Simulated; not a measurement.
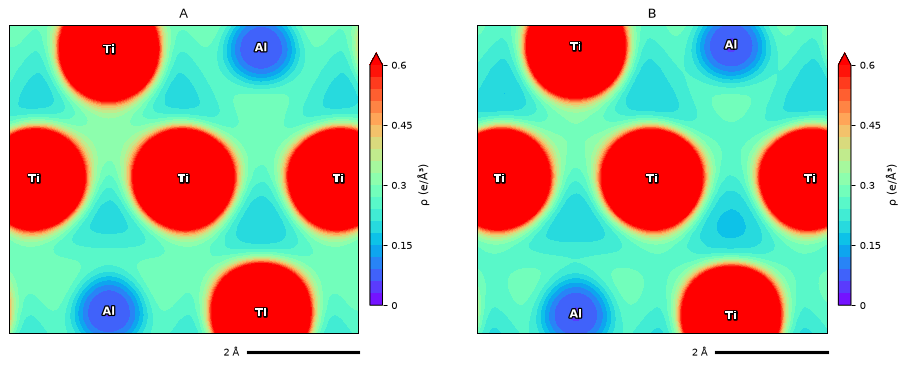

Ti$_{3}$Al. The valence pseudo-density of two cells that differ in size and shape, on the (001) plane of each (indices in the axes of the calculation cell), at one length scale and on one colour scale: B has 13.7 Å³ an atom and A 13.2.

Space group P6₃/mmc; a point of a scan over the structure, not its minimum; computed without spin polarisation; PAW files of the earlier set (soft_1).

Method: DFT LDA, scalar-relativistic, plane waves, PAW.

Question: What changes from the larger cell to the smaller?

Answer: From the larger cell to the smaller, one Ti–Ti contact goes from 2.76 to 2.70 Å; Ti–Al goes from 2.81 to 2.75 Å, and the density at its midpoint from 0.23 to 0.24 e/Å³; the pressure goes from 23 to 31 GPa.

Cost: of two timed runs behind this (LDA single point; inputs of 8 atoms), the shorter took 10 s of wall time and the longer 13 s, on 4 threads of Arm Neoverse V2. The hosts were shared with other jobs. The program was a development build.
